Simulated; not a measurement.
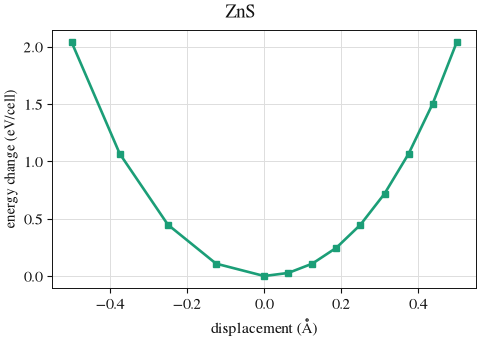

The picture above shows the energy change against displacement for ZnS, space group P6_3mc (No. 186).

Starting cell:
```xyz
4
Lattice="3.8110 0.0000 0.0000 -1.9055 3.3004 0.0000 0.0000 0.0000 6.2340" Properties=species:S:1:pos:R:3 pbc="T T T"
Zn    0.0000    2.2003    0.0000
Zn    1.9055    1.1001    3.1170
S     0.0000    2.2003    2.4001
S     1.9055    1.1001    5.5171
```

Computed with an electronic-structure code: all atoms of one element of a crystal moved along a line, all else fixed, by plane-wave density functional theory with PAW datasets, free energies less that of the undisturbed cell; scalar-relativistic. Level: r2SCAN, no spin polarisation.

```json
{"setting": "wave cutoff", "value": "500 eV"}
{"setting": "k mesh", "value": "6×6×4"}
{"setting": "occupations", "value": "Gaussian"}
{"setting": "smearing width", "value": "0.05 eV"}
{"setting": "k shift", "value": "(0, 0, 0) (mesh steps)"}
{"setting": "start", "value": "as given"}
{"setting": "moved element", "value": "Zn"}
{"setting": "direction", "value": "(1, 0, 0) (Cartesian unit vector)"}
```

The points at displacement −0.375, −0.125, 0.25 and 0.5 follow from computed ones by symmetry.

**Is the starting structure at a minimum along this coordinate?**

Yes: the energy rises on both sides of the starting structure, which is therefore a minimum along this path.

**What does the calculation give for the harmonic force constant k (E = k x²/2 near the start)?**

13.6 eV/Å².

Limits of the calculation: reference crystal is not relaxed.

Run times: 9 of the runs behind this (r2SCAN single point; inputs of 4 atoms) needed 9.6 to 17 s of wall time each (median 17 s), on one thread of Arm Neoverse V2. Launch command: `dft run input.yaml --threads 1 --pin off --max-ram 2560MiB --backend cpu --events-out ev --progress --plain --runs-dir out`. The hosts were shared with other jobs. The program was a development build.
